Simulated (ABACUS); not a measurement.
**SnS: band-structure run (part 1 of 2)**

SnS (8 atoms in the cell), computed with Kohn-Sham DFT of a periodic cell, LDA, PseudoDojo NC SR 0.4.1 LDA stringent, no spin polarisation (ABACUS 3.10.1).

The structure derives from an entry of the Crystallography Open Database. It belongs to a series of runs on one base structure; here: bands on the converged density.

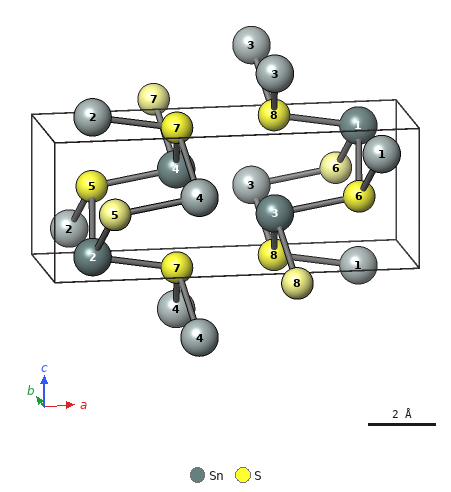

*The structure as given in the input (ball-and-stick view of the cell of the calculation, seen slightly off an axis; neighbours outside the cell are drawn fainter; atoms are numbered from 1 in the order of the input). An atom can appear more than once, as a periodic image.*

### The input
```
INPUT_PARAMETERS
suffix              SnS
calculation         nscf
basis_type          pw
pseudo_dir          ./
symmetry            -1
dft_functional      pz
ecutwfc             103.0
pseudo_rcut         7
nspin               1
nbands              74
ks_solver           dav
smearing_method     fd
smearing_sigma      0.00367493
scf_thr             1e-08
scf_nmax            100
mixing_type         broyden
mixing_beta         0.7
init_chg            file
pw_diag_thr         1e-07
out_band            1
kpar                4
```

### File STRU
```
ATOMIC_SPECIES
Sn 118.7100 Sn.upf
S 32.0600 S.upf

LATTICE_CONSTANT
1.8897261246

LATTICE_VECTORS
11.2000000000 0.0000000000 0.0000000000
0.0000000000 3.9870000000 0.0000000000
0.0000000000 0.0000000000 4.3340000000

ATOMIC_POSITIONS
Direct

Sn
0.0
4
0.8806000000 0.7500000000 0.8802000000 1 1 1
0.1194000000 0.2500000000 0.1198000000 1 1 1
0.6194000000 0.2500000000 0.3802000000 1 1 1
0.3806000000 0.7500000000 0.6198000000 1 1 1

S
0.0
4
0.1492000000 0.7500000000 0.5207000000 1 1 1
0.8508000000 0.2500000000 0.4793000000 1 1 1
0.3508000000 0.2500000000 0.0207000000 1 1 1
0.6492000000 0.7500000000 0.9793000000 1 1 1
```

### File KPT
```
K_POINTS
16
Line
0.00000000 0.00000000 0.00000000 6 // G
0.00000000 0.50000000 0.00000000 6 // X
0.00000000 0.50000000 0.50000000 6 // S
0.00000000 0.00000000 0.50000000 6 // Y
0.00000000 0.00000000 0.00000000 6 // G
0.50000000 0.00000000 0.00000000 6 // Z
0.50000000 0.50000000 0.00000000 6 // U
0.50000000 0.50000000 0.50000000 6 // R
0.50000000 0.00000000 0.50000000 6 // T
0.50000000 0.00000000 0.00000000 1 // Z
0.00000000 0.00000000 0.50000000 6 // Y
0.50000000 0.00000000 0.50000000 1 // T
0.50000000 0.50000000 0.00000000 6 // U
0.00000000 0.50000000 0.00000000 1 // X
0.00000000 0.50000000 0.50000000 6 // S
0.50000000 0.50000000 0.50000000 1 // R
```

Command:
```bash
OMP_NUM_THREADS=1 mpirun -np 4 abacus > log
```

### Output
```
ABACUS v3.10.1

               Atomic-orbital Based Ab-initio Computation at UStc

 ------------------------------------------------------------------------------------

 READING GENERAL INFORMATION
                           global_out_dir = OUT.SnS/
                           global_in_card = INPUT
                               pseudo_dir = ./
                              orbital_dir =
                                    DSIZE = 4
                                    GSIZE = 1

 READING UNITCELL INFORMATION
                                    ntype = 2
                  lattice constant (Bohr) = 1.88973
              lattice constant (Angstrom) = 1

 READING ATOM TYPE 1
                               atom label = Sn
                      L=0, number of zeta = 1
                      L=1, number of zeta = 1
                      L=2, number of zeta = 1
             number of atom for this type = 4

 READING ATOM TYPE 2
                               atom label = S
                      L=0, number of zeta = 1
                      L=1, number of zeta = 1
                      L=2, number of zeta = 1
             number of atom for this type = 4

                        TOTAL ATOM NUMBER = 8
DIRECT COORDINATES
    atom                   x                   y                   z     mag                  vx                  vy                  vz
taud_Sn1            0.8806000000        0.7500000000        0.8802000000  0.0000        0.0000000000        0.0000000000        0.0000000000
taud_Sn2            0.1194000000        0.2500000000        0.1198000000  0.0000        0.0000000000        0.0000000000        0.0000000000
taud_Sn3            0.6194000000        0.2500000000        0.3802000000  0.0000        0.0000000000        0.0000000000        0.0000000000
taud_Sn4            0.3806000000        0.7500000000        0.6198000000  0.0000        0.0000000000        0.0000000000        0.0000000000
taud_S1            0.1492000000        0.7500000000        0.5207000000  0.0000        0.0000000000        0.0000000000        0.0000000000
taud_S2            0.8508000000        0.2500000000        0.4793000000  0.0000        0.0000000000        0.0000000000        0.0000000000
taud_S3            0.3508000000        0.2500000000        0.0207000000  0.0000        0.0000000000        0.0000000000        0.0000000000
taud_S4            0.6492000000        0.7500000000        0.9793000000  0.0000        0.0000000000        0.0000000000        0.0000000000

                          Volume (Bohr^3) = 1306.02
                             Volume (A^3) = 193.532

 Lattice vectors: (Cartesian coordinate: in unit of a_0)
                +11.2                  +0                  +0
                   +0              +3.987                  +0
                   +0                  +0              +4.334
 Reciprocal vectors: (Cartesian coordinate: in unit of 2 pi/a_0)
           +0.0892857                  -0                  +0
                   -0           +0.250815                  -0
                   +0                  -0           +0.230734
 The esolver type has been set to : ksdft_pw

                PAO radial cut off (Bohr) = 7

 Read in pseudopotential file is Sn.upf
                     pseudopotential type = NC
          exchange-correlation functional = SLAPWNOGXNOGC
                 nonlocal core correction = 1
                        valence electrons = 22
                                     lmax = 2
                           number of zeta = 5
                     number of projectors = 6
                           L of projector = 0
                           L of projector = 0
                           L of projector = 1
                           L of projector = 1
                           L of projector = 2
                           L of projector = 2
 XC functional updated to : pz
          exchange-correlation functional = PZ
                PAO radial cut off (Bohr) = 7

 Read in pseudopotential file is S.upf
                     pseudopotential type = NC
          exchange-correlation functional = SLAPWNOGXNOGC
                 nonlocal core correction = 1
                        valence electrons = 6
                                     lmax = 2
                           number of zeta = 2
                     number of projectors = 6
                           L of projector = 0
                           L of projector = 0
                           L of projector = 1
                           L of projector = 1
                           L of projector = 2
                           L of projector = 2
 XC functional updated to : pz
          exchange-correlation functional = PZ
     initial pseudo atomic orbital number = 68

 SETUP THE ELECTRONS NUMBER
            electron number of element Sn = 22
      total electron number of element Sn = 88
             electron number of element S = 6
       total electron number of element S = 24
            AUTOSET number of electrons:  = 112
                           occupied bands = 56
                                   NBANDS = 74
                                   NLOCAL = 72

%%%%%%%%%%%%%%%%%%%%%%%%%%%%%%%%%%%%%%%%%%%%%%%%%%%%%%%%%%%%%%%%%%%%%%%%%%%%%%%%%%%%%%%%%%%%%%%%%%%%%%%%%%
 Warning: the number of valence electrons in pseudopotential > 4 for Sn: [Kr] 4d10 5s2 5p2
 Pseudopotentials with additional electrons can yield (more) accurate outcomes, but may be less efficient.
 If you're confident that your chosen pseudopotential is appropriate, you can safely ignore this warning.
%%%%%%%%%%%%%%%%%%%%%%%%%%%%%%%%%%%%%%%%%%%%%%%%%%%%%%%%%%%%%%%%%%%%%%%%%%%%%%%%%%%%%%%%%%%%%%%%%%%%%%%%%%

 SETUP THE PLANE WAVE BASIS
 energy cutoff for charge/potential (unit:Ry) = 412
            fft grid for charge/potential = [ 144, 50, 54 ]
                        fft grid division = [ 1, 1, 1 ]
        big fft grid for charge/potential = [ 144, 50, 54 ]
                                     nbxx = 388800
                                     nrxx = 388800

 SETUP PLANE WAVES FOR CHARGE/POTENTIAL
                    number of plane waves = 184433
                         number of sticks = 5229

 PARALLEL PW FOR CHARGE/POTENTIAL
     PROC   COLUMNS(POT)             PW
        1           5229         184433
 --------------- sum -------------------
        1           5229         184433
                            number of |g| = 24702
                                  max |g| = 37.2641
                                  min |g| = 0

----------- Double Check Mixing Parameters Begin ------------
mixing_type: broyden
mixing_beta: 0.7
mixing_gg0: 1
mixing_gg0_min: 0.1
mixing_ndim: 8
----------- Double Check Mixing Parameters End ------------

 SETUP K-POINTS
                                    nspin = 1
                                   nkstot = 76
K-POINTS DIRECT COORDINATES
 KPOINTS    DIRECT_X    DIRECT_Y    DIRECT_Z  WEIGHT
       1  0.00000000  0.00000000  0.00000000  1.0000
       2  0.00000000  0.08333333  0.00000000  1.0000
       3  0.00000000  0.16666667  0.00000000  1.0000
       4  0.00000000  0.25000000  0.00000000  1.0000
       5  0.00000000  0.33333333  0.00000000  1.0000
       6  0.00000000  0.41666667  0.00000000  1.0000
       7  0.00000000  0.50000000  0.00000000  1.0000
       8  0.00000000  0.50000000  0.08333333  1.0000
       9  0.00000000  0.50000000  0.16666667  1.0000
      10  0.00000000  0.50000000  0.25000000  1.0000
      11  0.00000000  0.50000000  0.33333333  1.0000
      12  0.00000000  0.50000000  0.41666667  1.0000
      13  0.00000000  0.50000000  0.50000000  1.0000
      14  0.00000000  0.41666667  0.50000000  1.0000
      15  0.00000000  0.33333333  0.50000000  1.0000
      16  0.00000000  0.25000000  0.50000000  1.0000
      17  0.00000000  0.16666667  0.50000000  1.0000
      18  0.00000000  0.08333333  0.50000000  1.0000
      19  0.00000000  0.00000000  0.50000000  1.0000
      20  0.00000000  0.00000000  0.41666667  1.0000
      21  0.00000000  0.00000000  0.33333333  1.0000
      22  0.00000000  0.00000000  0.25000000  1.0000
      23  0.00000000  0.00000000  0.16666667  1.0000
      24  0.00000000  0.00000000  0.08333333  1.0000
      25  0.00000000  0.00000000  0.00000000  1.0000
      26  0.08333333  0.00000000  0.00000000  1.0000
      27  0.16666667  0.00000000  0.00000000  1.0000
      28  0.25000000  0.00000000  0.00000000  1.0000
      29  0.33333333  0.00000000  0.00000000  1.0000
      30  0.41666667  0.00000000  0.00000000  1.0000
[... 46 further k points ...]

           k-point number in this process = 19
       minimum distributed K point number = 19

[... K-POINTS CARTESIAN COORDINATES: 19 rows ...]

[... K-POINTS DIRECT COORDINATES: 19 rows ...]

 SETUP PLANE WAVES FOR WAVE FUNCTIONS
     energy cutoff for wavefunc (unit:Ry) = 103
              fft grid for wave functions = [ 144, 50, 54 ]
                    number of plane waves = 27087
                         number of sticks = 1449

 PARALLEL PW FOR WAVE FUNCTIONS
     PROC   COLUMNS(POT)             PW
        1           1449          27087
 --------------- sum -------------------
        1           1449          27087

 SETUP NONLOCAL PSEUDOPOTENTIALS IN PLANE WAVE BASIS
 Sn non-local projectors:
 projector 1 L=0
 projector 2 L=0
 projector 3 L=1
 projector 4 L=1
 projector 5 L=2
 projector 6 L=2
 S non-local projectors:
 projector 1 L=0
 projector 2 L=0
 projector 3 L=1
 projector 4 L=1
 projector 5 L=2
 projector 6 L=2
      TOTAL NUMBER OF NONLOCAL PROJECTORS = 144

 Init Non-Local PseudoPotential table :
 Init Non-Local-Pseudopotential done.

                                     npwx = 23116

 Make real space PAO into reciprocal space.
       max mesh points in Pseudopotential = 701
     dq(describe PAO in reciprocal space) = 0.01
                                    max q = 1222

 number of pseudo atomic orbitals for Sn is 5
WARNING: norm of atomic wavefunction # 4 of atomic type Sn is 0.999805, renormalized
WARNING: norm of atomic wavefunction # 5 of atomic type Sn is 0.993008, renormalized

 number of pseudo atomic orbitals for S is 2
WARNING: norm of atomic wavefunction # 1 of atomic type S is 0.999996, renormalized
WARNING: norm of atomic wavefunction # 2 of atomic type S is 0.999712, renormalized

 -------------------------------------------
 NONSELF-CONSISTENT
 -------------------------------------------

                                 init_chg = file
 try to read charge from file
 Read in the charge density: OUT.SnS//SnS-CHARGE-DENSITY.restart

 PW ALGORITHM --------------- ION=   1  ELEC=   1--------------------------------

 k(1/76) Iter steps (avg)=14 threshold=1e-07

 k(2/76) Iter steps (avg)=16 threshold=1e-07

 k(3/76) Iter steps (avg)=13 threshold=1e-07
 k(4/76) Iter steps (avg)=11 threshold=1e-07
 k(5/76) Iter steps (avg)=13 threshold=1e-07
 k(6/76) Iter steps (avg)=13 threshold=1e-07

 k(7/76) Iter steps (avg)=13 threshold=1e-07
 k(8/76) Iter steps (avg)=13 threshold=1e-07
 k(9/76) Iter steps (avg)=14 threshold=1e-07
 k(10/76) Iter steps (avg)=13 threshold=1e-07
 k(11/76) Iter steps (avg)=13 threshold=1e-07
 k(12/76) Iter steps (avg)=14 threshold=1e-07
 k(13/76) Iter steps (avg)=14 threshold=1e-07
 k(14/76) Iter steps (avg)=14 threshold=1e-07
 k(15/76) Iter steps (avg)=14 threshold=1e-07
 k(16/76) Iter steps (avg)=17 threshold=1e-07
 k(17/76) Iter steps (avg)=16 threshold=1e-07
 k(18/76) Iter steps (avg)=15 threshold=1e-07
 k(19/76) Iter steps (avg)=13 threshold=1e-07
[... levels at 19 k points of this process ...]

 Density error is 0.00000000000
                          Error Threshold = 1.00000000000e-07
----------------------------------------------------------
     Energy           Rydberg                 eV
----------------------------------------------------------
 E_KohnSham     -1860.5950737405     -25314.6946736010
 E_KS(sigma->0) -1860.5950724998     -25314.6946567200
 E_Harris       -1860.5950737405     -25314.6946736010
 E_band         -227.1271540266      -3090.2234652855
 E_one_elec     -1299.7801138494     -17684.4156954405
 E_Hartree      647.6350244354       8811.5265566906
 E_xc           -239.4662885956      -3258.1060038126
 E_Ewald        -968.9836932494      -13183.6994972766
 E_entropy(-TS) -0.0000024815        -0.0000337619
 E_descf        0.0000000000         0.0000000000
 E_exx          0.0000000000         0.0000000000
 E_Fermi        0.7051858163         9.5945452499
----------------------------------------------------------

 charge density convergence is achieved
 final etot is -25314.694674 eV
 EFERMI = 9.5945452499 eV

 STATE ENERGY(eV) AND OCCUPATIONS    NSPIN == 1
 1/19 kpoint (Cartesian) = 0.0000 0.0000 0.0000 (23035 pws)
       1       -119.569      0.0263158
       2       -119.569      0.0263158
       3       -119.569      0.0263158
       4       -119.569      0.0263158
       5       -75.4956      0.0263158
       6       -75.4956      0.0263158
       7       -75.4956      0.0263158
       8       -75.4956      0.0263158
       9       -75.4894      0.0263158
      10       -75.4894      0.0263158
      11       -75.4892      0.0263158
      12       -75.4892      0.0263158
      13       -75.4500      0.0263158
      14       -75.4500      0.0263158
      15       -75.4495      0.0263158
      16       -75.4495      0.0263158
      17       -11.9283      0.0263158
      18       -11.9054      0.0263158
      19       -11.9036      0.0263158
      20       -11.8915      0.0263158
      21       -11.8900      0.0263158
      22       -11.8853      0.0263158
      23       -11.8843      0.0263158
      24       -11.8843      0.0263158
      25       -11.8815      0.0263158
      26       -11.8777      0.0263158
      27       -11.8776      0.0263158
      28       -11.8672      0.0263158
      29       -11.8629      0.0263158
      30       -11.8620      0.0263158
      31       -11.8368      0.0263158
      32       -11.8368      0.0263158
      33       -11.8240      0.0263158
      34       -11.8228      0.0263158
      35       -11.8196      0.0263158
      36       -11.8067      0.0263158
      37       -4.57033      0.0263158
      38       -4.23775      0.0263158
      39       -3.28089      0.0263158
      40       -2.76387      0.0263158
      41        1.91117      0.0263158
      42        2.96650      0.0263158
      43        3.62227      0.0263158
      44        4.49489      0.0263158
      45        4.49797      0.0263158
      46        5.61573      0.0263158
      47        5.72118      0.0263158
      48        5.78394      0.0263158
      49        6.06557      0.0263158
      50        6.12363      0.0263158
      51        6.84749      0.0263158
      52        7.14361      0.0263158
      53        7.37328      0.0263158
      54        8.02151      0.0263158
      55        8.45758      0.0263158
      56        8.69922      0.0263158
      57        10.0686    2.00580e-06
      58        12.0799    6.79886e-24
      59        12.1129    3.51960e-24
      60        12.1760    9.94998e-25
      61        12.5044    1.39824e-27
      62        12.8884    6.46179e-31
      63        13.2854    2.30258e-34
      64        14.1046    1.76385e-41
      65        14.1615    5.64966e-42
```

Cost: the ABACUS run behind this (8 atoms in its input, one SCF iteration) took 4.7 min of wall time on 4 MPI ranks of AMD EPYC 7R43 (Zen 3). The host was shared, so the time is rough.
